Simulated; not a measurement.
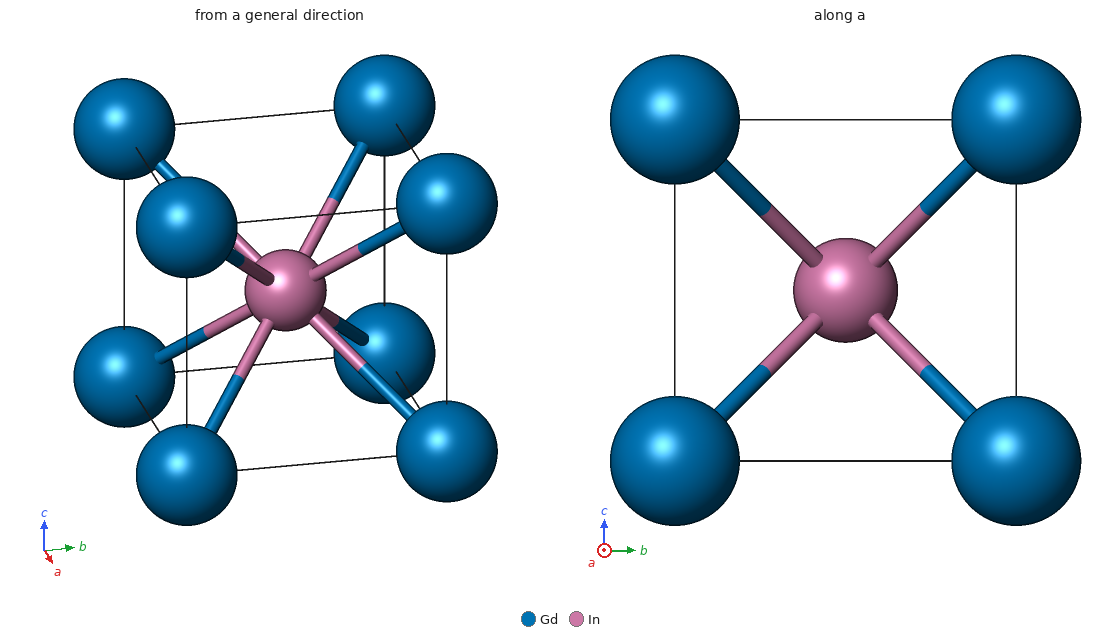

Structure drawing (ball-and-stick), viewed from a general direction and along the a axis. The parallelepiped is the conventional unit cell.

Connected in the drawing: Gd–In up to 3.71 Å (cut-off distances).

### Determine the stoichiometry.

GdIn. The cell holds 1 Gd, 1 In, counting shared atoms by their share.

### State the lattice type.

Primitive cubic.

### Give the prototype.

Caesium chloride (CsCl, B2) type.

The initial geometry was a structure as deposited in the Crystallography Open Database. Earlier steps of the study may have refined or changed the cell and positions. A calculation with the program used it as input.

At this level of theory the cell isn't at rest (stretched, at -5 GPa), so its distances can differ from those at equilibrium, the more so the softer the solid.

The run behind this (4 atoms in its input) took 26 s of wall time on 2 threads of Arm Neoverse V1, with a peak memory of 0.61 GiB. The host was shared with other jobs. The program was a development build.
